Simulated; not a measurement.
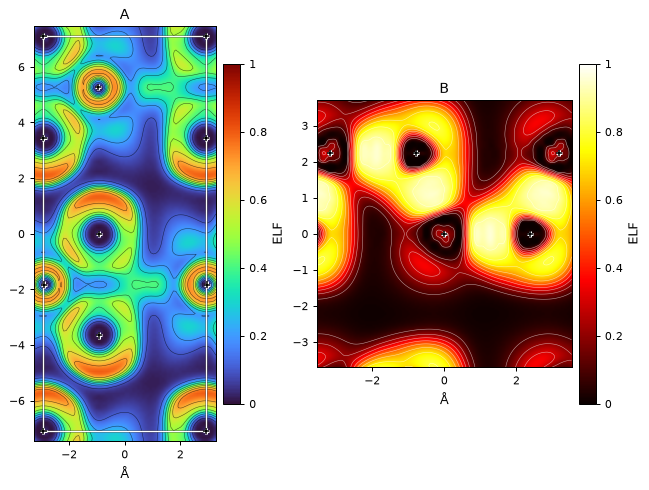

The ELF of 2 systems, each on a plane through atoms (crosses mark nuclei in the plane).

Theory: DFT, PBE, plane waves, PAW.

System 1: AlP, the (110) plane of the conventional cell. Space group P6₃mc; a structure from a database of computed crystals, not necessarily the ambient phase; started from the database structure prototype, which need not be the ambient phase.

```xyz
4
Lattice="3.8666 0.0000 0.0000 -1.9333 3.3486 0.0000 0.0000 0.0000 6.3519" Properties=species:S:1:pos:R:3 pbc="T T T"
Al    0.0000    2.2324    0.0010
Al    1.9333    1.1162    3.1769
P     0.0000    2.2324    2.3809
P     1.9333    1.1162    5.5569
```

System 2: Te2W, the (100) plane of the conventional cell. Space group Cmcm; a structure from a database of computed crystals, not necessarily the ambient phase; started from the database structure prototype, which need not be the ambient phase; changed on purpose from its base cell (uniaxial y strain -4.6%); computed pressure about 6 GPa in this cell.

```
Te W
1.0
     3.53919    0.00000    0.00000
     0.00000    5.84685    0.00000
     0.00000    0.00000   14.20593
Te W
8 4
Cartesian
  0.0000 1.9237 12.4837
  1.7696 4.8472 12.4837
  1.7696 0.9997 1.7222
  0.0000 3.9231 1.7222
  1.7696 0.9997 5.3808
  0.0000 3.9231 5.3808
  0.0000 1.9237 8.8252
  1.7696 4.8472 8.8252
  0.0000 1.9507 3.5515
  1.7696 4.8742 3.5515
  1.7696 0.9727 10.6545
  0.0000 3.8961 10.6545
```

Q: Match each panel to its system.

A: Panel A is system 2, Te2W: the plane holds Te and W. Te–W (2.69 Å): the ELF is about 0.60 at the midpoint. Panel B is system 1, AlP: the plane holds Al and P. Al–P (2.37 Å): the ELF peaks at about 0.95 between the atoms: a covalent bond.

Cost: of two timed runs behind this (PBE single point; inputs of 4 to 6 atoms), the shorter needed 2.5 s of wall time and the longer 12 s, on 4 threads of Arm Neoverse V1. Launch command: `dft run input.yaml --threads 4 --pin off --max-ram 4608MiB --backend cpu --events-out ev --progress --plain --runs-dir out`. The hosts were shared, so the times are rough. The program was a development build.
